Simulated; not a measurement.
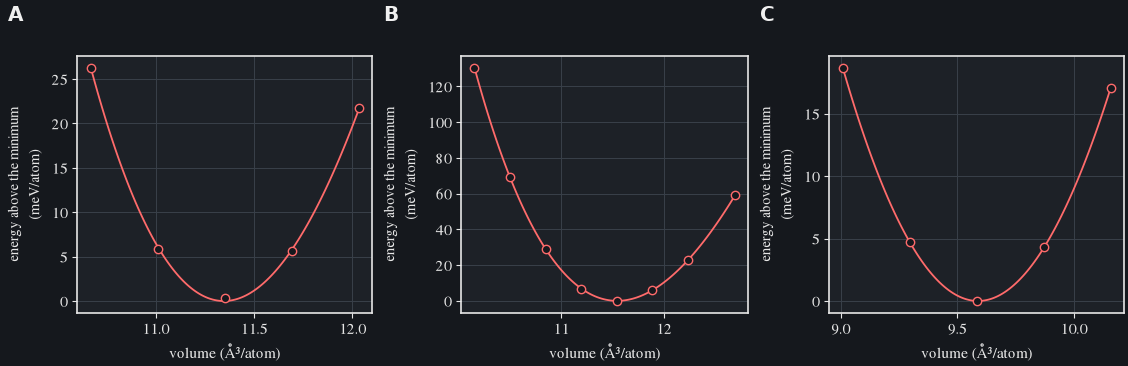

Each panel shows the energy above the minimum against volume for one of these solids: CoO, Fm-3m (No. 225); Fe, Im-3m (No. 229); Fe₅Co₃, Im-3m (No. 229).

Computed with an electronic-structure code: third-order Birch-Murnaghan fit to density functional energies at scaled volumes of the given relaxed cell, shape and atoms relaxed at each volume (as far as symmetry leaves them free); energies count from the fitted minimum; plane waves with PAW datasets, Γ-centred k mesh. Level: PBE, collinear spin. The state reached is ferromagnetic.

> Which panel belongs to which solid?

A is Fe (energy above the minimum from 0.3 meV/atom to 26.3 meV/atom, V0 11.35 Å³/atom, B0 186 GPa); B is Fe₅Co₃ (energy above the minimum from −0.1 meV/atom to 130.5 meV/atom, V0 11.54 Å³/atom, B0 198 GPa); C is CoO (energy above the minimum from 0.0 meV/atom to 18.7 meV/atom, V0 9.589 Å³/atom, B0 167 GPa).

For CoO, limits of the calculation: another magnetic order may lie lower; pressure derivative unusual.

Wall times, where recorded: PBE cell relaxation (3 runs), 37 s to 3.9 min each; PBE single point (15 runs), 9 s to 1.8 min each. They ran on 1 to 2 threads of various AMD EPYC and Arm Neoverse processors. The times give a sense of scale, and aren't a controlled comparison. The hosts were shared, and the program was a development build.
